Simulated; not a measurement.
System: ScSi31 (cell with a defect).

Input file:

```
crystal:
  lattice:
    - [-5.4338340904, -5.4338340904, -5.4338340904]
    - [5.4338340904, 5.4338340904, -5.4338340904]
    - [5.4338340904, -5.4338340904, 5.4338340904]
  atoms:
    - { symbol: Sc, position: [0.5, 0.75, 0.5], spin: 0.2 }
    - { symbol: Si, position: [0.5, 0.5, 0.75] }
    - { symbol: Si, position: [0.25, 0.75, 0.75] }
    - { symbol: Si, position: [0.5, 0.25, 0.0] }
    - { symbol: Si, position: [0.25, 0.5, 0.0] }
    - { symbol: Si, position: [0.0, 0.75, 0.0] }
    - { symbol: Si, position: [0.5, 0.0, 0.25] }
    - { symbol: Si, position: [0.25, 0.25, 0.25] }
    - { symbol: Si, position: [0.0, 0.5, 0.25] }
    - { symbol: Si, position: [0.75, 0.75, 0.25] }
    - { symbol: Si, position: [0.25, 0.0, 0.5] }
    - { symbol: Si, position: [0.0, 0.25, 0.5] }
    - { symbol: Si, position: [0.75, 0.5, 0.5] }
    - { symbol: Si, position: [0.0, 0.0, 0.75] }
    - { symbol: Si, position: [0.75, 0.25, 0.75] }
    - { symbol: Si, position: [0.75, 0.0, 0.0] }
    - { symbol: Si, position: [0.75, 0.75, 0.5], spin: 0.2 }
    - { symbol: Si, position: [0.75, 0.5, 0.75] }
    - { symbol: Si, position: [0.5, 0.75, 0.75], spin: 0.2 }
    - { symbol: Si, position: [0.75, 0.25, 0.0] }
    - { symbol: Si, position: [0.5, 0.5, 0.0] }
    - { symbol: Si, position: [0.25, 0.75, 0.0] }
    - { symbol: Si, position: [0.75, 0.0, 0.25] }
    - { symbol: Si, position: [0.5, 0.25, 0.25] }
    - { symbol: Si, position: [0.25, 0.5, 0.25], spin: 0.2 }
    - { symbol: Si, position: [0.0, 0.75, 0.25] }
    - { symbol: Si, position: [0.5, 0.0, 0.5], spin: 0.2 }
    - { symbol: Si, position: [0.25, 0.25, 0.5] }
    - { symbol: Si, position: [0.0, 0.5, 0.5] }
    - { symbol: Si, position: [0.25, 0.0, 0.75] }
    - { symbol: Si, position: [0.0, 0.25, 0.75] }
    - { symbol: Si, position: [0.0, 0.0, 0.0] }
  host:
    lattice:
      - [0.0, 2.7169170452, 2.7169170452]
      - [2.7169170452, 0.0, 2.7169170452]
      - [2.7169170452, 2.7169170452, 0.0]
    atoms:
      - { symbol: Si, position: [0.25, 0.25, 0.25] }
      - { symbol: Si, position: [0.0, 0.0, 0.0] }
basis:
  ecutwfc: 420
  xc_grid: 2
kpoints:
  mp_grid: { grid: [2, 2, 2], shift: [0.5, 0.5, 0.5] }
hamiltonian:
  xc: pbesol
scf:
  occupations: { method: gaussian, width: 0.02 }
  lower_state_search: "off"
output:
  forces: true
  stress: false
  eigenvalues: true
  populations: true
  charged_corrections:
    defect_position: [0.5, 0.75, 0.5]
    epsilon: [[13.2946, 0.0, 0.0], [0.0, 13.2946, 0.0], [0.0, 0.0, 13.2946]]
  write_density: true
  write_potential: true
  elf: true
  volumetric_format: npy
magnetization:
  spin_polarized: true
relax:
  adjacent_minimum: "off"
  f_tol: 0.03
  max_steps: 40
```

Run with:

```sh
dft run input.yaml --threads 8 --pin off --max-ram 16384MiB --backend cpu --events-out ev --progress --plain --runs-dir out
```

The fields are those of the run's last geometry, not of the input's.

Spin-polarised.

Level of theory: DFT PBEsol, scalar-relativistic, plane waves, PAW.

Predict the valence pseudo-density and electron localisation function between the atoms.

Answer. Si–Si (2.32 Å): ρ is about 0.57 e/Å³ halfway; the ELF peaks at about 0.95 between the atoms.
Sc–Si (2.61 Å): ρ is about 0.38 e/Å³ halfway; the ELF peaks at about 0.95 in the valence shell of Si, 1.0 Å from its nucleus, and is about 0.75 at the midpoint.

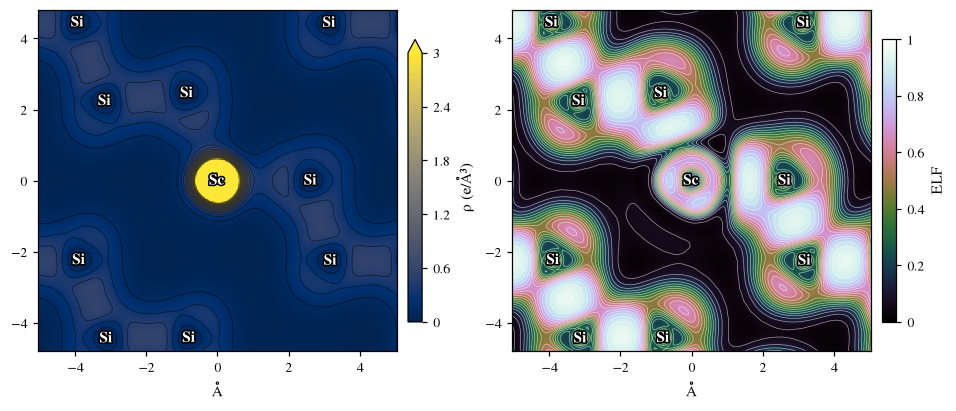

Computed valence pseudo-density and electron localisation function on the (001) plane of the calculation cell, in this order. 

In a PAW calculation such maps are meaningful between the atoms, not at the nuclei.

The PBEsol relaxation behind this (32 atoms in its input) needed 30 s on 8 threads of Arm Neoverse V1, with a peak memory of 1.6 GiB. The machine was shared with other jobs. The program was a development build.
